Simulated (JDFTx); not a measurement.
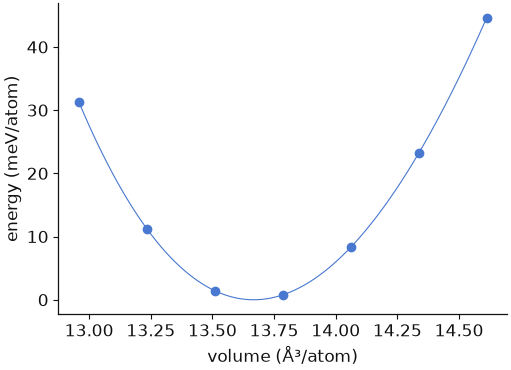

**Figure.** Energy against volume for WO₃, space group Pm-3m (No. 221).

A third-order Birch–Murnaghan fit gives V0 = 13.67 Å³/atom, B0 = 248 GPa and B′ = 4.5. The energy is 31.34 meV/atom at volume 12.96 Å³/atom and 44.63 meV/atom at 14.61 Å³/atom; the lowest computed point is at volume 13.79 Å³/atom (0.77 meV/atom), in a single well.

Calculation (JDFTx 1.7.0 (patched build)): plane-wave DFT, no spin polarisation; energies at scaled volumes of the given cell, shape and fractions fixed, counted from the fit's minimum, third-order Birch-Murnaghan fit. Level: PBEsol.

k mesh 7×7×7; occupations Fermi–Dirac; smearing width 0.05 eV; potentials PseudoDojo SR PBEsol 0.4.1 standard; wave cutoff 1143 eV; density cutoff 9143 eV.

Cell as given: a = 3.806 Å, b = 3.806 Å, c = 3.806 Å, α = 90.00°, β = 90.00°, γ = 90.00°; 4 atoms.
